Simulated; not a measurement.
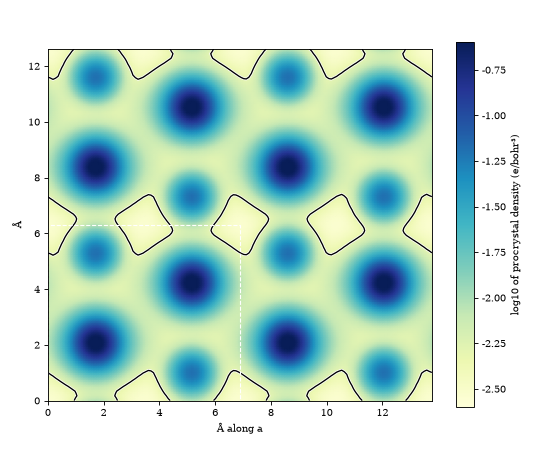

Procrystal electron density of K₂Hg₇ in space group P-3m1, computed on the section y = 0.500 (parallel to a and c; the dashed line is one cell). It is the sum of the densities of spherically averaged neutral Hartree-Fock atoms, not a self-consistent density. The black line is the 0.005 e/bohr³ contour that bounds the voids. From Rb on the atoms have core potentials, so only their outer electrons count. The usual level for crystal voids is 0.002 e/bohr³; this crystal has almost no region below it, so a higher level is used, which marks the interstitial space of lowest density.

Source of the atomic positions: coordinates from a relaxation with DFT PBE+D3(BJ), scalar-relativistic, plane waves, PAW.

```xyz
9
Lattice="6.8873 0.0000 0.0000 -3.4437 5.9646 0.0000 0.0000 0.0000 6.3061" Properties=species:S:1:pos:R:3 pbc="T T T"
K     0.0000    3.9764    5.2946
K     3.4437    1.9882    1.0115
Hg    0.0000    2.1716    2.0779
Hg    1.5630    4.8788    2.0779
Hg   -1.5630    4.8788    2.0779
Hg    3.4437    3.7930    4.2282
Hg    5.0066    1.0858    4.2282
Hg    1.8807    1.0858    4.2282
Hg    0.0000    0.0000    0.0000
```

### What share of the cell is void by this measure?

The voids take about 7 % of the cell (18 Å³ of 259.1 Å³) and are bounded by about 70 Å² of surface per cell.

### Are the voids connected in the whole crystal?

Where they connect, they form a two-dimensional network in layers parallel to (001).

### How low does the density fall, and where?

To about 0.0029 e/bohr³ near 0.00, 0.50, 0.00 (fractional), 2.2 Å from the nearest nucleus.

### At what density do the voids first join through the crystal?

At about 0.0044 e/bohr³, as a two-dimensional network in layers parallel to (001).

Cost: the PBE+D3(BJ) cell relaxation behind this (9 atoms in its input) took 4.9 min of wall time on one thread of Arm Neoverse V2, with a peak memory of 0.86 GiB. The command was `dft run input.yaml --threads 1 --pin off --max-ram 2560MiB --backend cpu --events-out ev --progress --plain --runs-dir out`. The host was shared, so the time is rough. The program was a development build.
